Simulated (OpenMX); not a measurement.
System: AlBW, space group P1 (No. 1).

The given structure:
```
CELL_PARAMETERS angstrom
1.60080 -6.95295 0.00000
1.60080 6.95295 0.00000
0.00000 0.00000 3.10200
ATOMIC_POSITIONS crystal
Al 0.69731 0.30326 0.24143
Al 0.30022 0.70046 0.75080
B 0.54296 0.46964 0.25695
B 0.46237 0.53641 0.75409
W 0.07641 0.89570 0.76144
W 0.92074 0.09454 0.23528
```

Calculation (OpenMX 3.8.5): DFT in numerical atomic orbitals with pseudopotentials, no spin polarisation; energies at scaled volumes of the given cell, shape and fractions fixed, counted from the fit's minimum, third-order Birch-Murnaghan fit. Level: LDA.

| setting | value |
| --- | --- |
| k mesh | 9×9×9 |
| occupations | Fermi–Dirac |
| smearing width | 0.05 eV |
| potentials | OpenMX 2013 LDA set |
| program settings | basis standard, basis files Al Al7.0-s2p2d1, basis files B B7.0-s2p2d1, basis files W W7.0-s3p2d2f1, grid cutoff 5442.28 eV |

What does the calculation give for the energy against volume? The volume takes the values 10.82, 11.05, 11.28, 11.51, 11.74, 11.97 Å³/atom.

A third-order Birch–Murnaghan fit gives V0 = 11.31 Å³/atom, B0 = 259 GPa and B′ = 3.9. The energy is 18.40 meV/atom at volume 10.82 Å³/atom and 28.40 meV/atom at 11.97 Å³/atom; the lowest computed point is at volume 11.28 Å³/atom (0.05 meV/atom), and no other minimum shows among the points.

```
volume (Å³/atom)  energy (meV/atom)
           10.82              18.40
           11.05               5.01
           11.28               0.05
           11.51               2.79
           11.74              12.47
           11.97              28.40
```

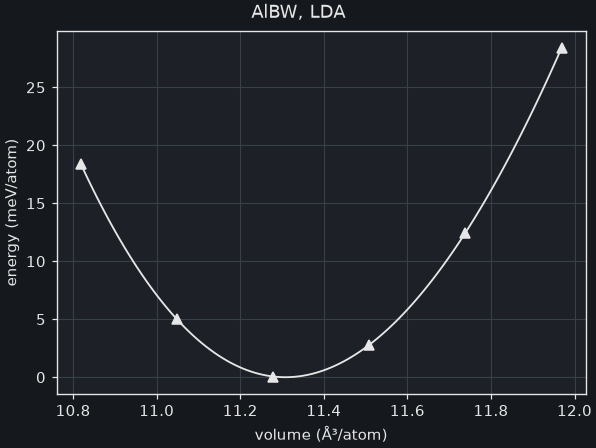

Keep in mind: the atomic fractions, and in a volume scan the shape, are frozen while scaling, which makes layered, chain and framework solids too stiff.

Timing: 6 of the runs behind this (LDA single point; inputs of 6 atoms) took 6.6 to 7.7 min of wall time each (median 7.5 min), on one thread of Arm Neoverse V2. Launch command: `openmx AlBW.dat -nt 1 > AlBW.std`. The hosts were shared with other jobs, which can slow a run.
